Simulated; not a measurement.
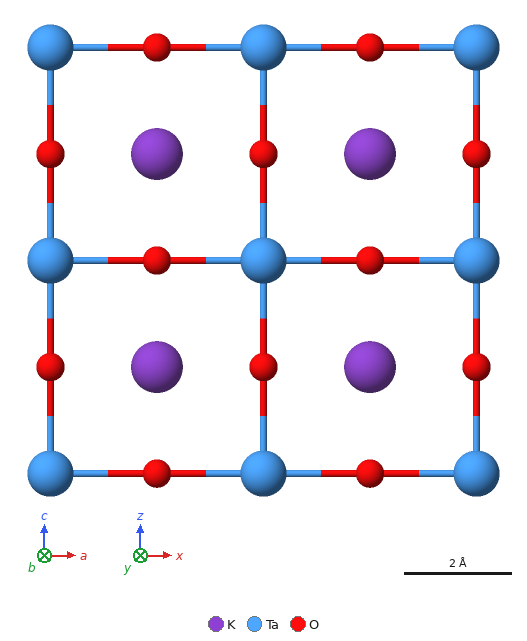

A scan of a crystal of KTaO3 (Pm-3m): the cell is strained equally along x and y and separately along z, with the atoms kept at their fractional coordinates. x, y and z are the Cartesian axes of the input. The picture shows the reference cell. The picture is a ball-and-stick view of the cell of the calculation, repeated 2 × 2 × 2 with one cell outlined, seen along the b axis.

Method: DFT r2SCAN, scalar-relativistic, plane waves, PAW. Set-up: plane-wave cutoff 500 eV; k-point mesh 6 × 6 × 6; occupations gaussian; smearing width 0.05 eV; no spin polarisation. Energies (free energies at the smearing named) are counted from the cell as listed in its source, which wasn't relaxed.

```
CELL_PARAMETERS angstrom
3.98830 0.00000 0.00000
0.00000 3.98830 0.00000
0.00000 0.00000 3.98830
ATOMIC_POSITIONS crystal
K 0.50000 0.50000 0.50000
Ta 0.00000 0.00000 0.00000
O 0.50000 0.00000 0.00000
O 0.00000 0.50000 0.00000
O 0.00000 0.00000 0.50000
```

**Predict the energy profile on a grid with rows −0.050, −0.025, 0.000, 0.025, 0.050 and columns −0.050, −0.025, 0.000, 0.025, 0.050 (strain along x and y; strain along z).**

Rows: strain along x and y; columns: strain along z; values in meV/atom.

|  | −0.050 | −0.025 | 0.000 | 0.025 | 0.050 |
| --- | --- | --- | --- | --- | --- |
| −0.050 | 226.3 | 163.2 | 131.6 | 124.5 | 136.4 |
| −0.025 | 105.4 | 52.8 | 30.7 | 32.5 | 52.4 |
| 0.000 | 56.2 | 13.2 | 0.0 | 10.0 | 37.5 |
| 0.025 | 63.1 | 28.7 | 23.7 | 41.3 | 75.9 |
| 0.050 | 113.5 | 86.9 | 89.3 | 113.8 | 155.0 |

In pairs of (strain along x and y; strain along z): the lowest computed point lies at (0.000, 0.000) (0.0 meV/atom), the highest at (−0.050, −0.050) (226.3 meV/atom). The valley is tilted: raising the in-plane strain is made harder by raising the strain along z. Over the ranges scanned the energy rises more along the first axis, the in-plane strain. The pressure runs from −22.0 GPa at (0.050, 0.050) to 45.6 GPa at (−0.050, −0.050).

Timing: 24 of the runs behind this (r2SCAN single point; inputs of 5 atoms) needed 4.9 to 13 s of wall time each (median 9.9 s), on one thread of Arm Neoverse V1. Launch command: `dft run input.yaml --threads 1 --pin off --max-ram 2560MiB --backend cpu --events-out ev --progress --plain --runs-dir out`. The hosts were shared, and the program was a development build.
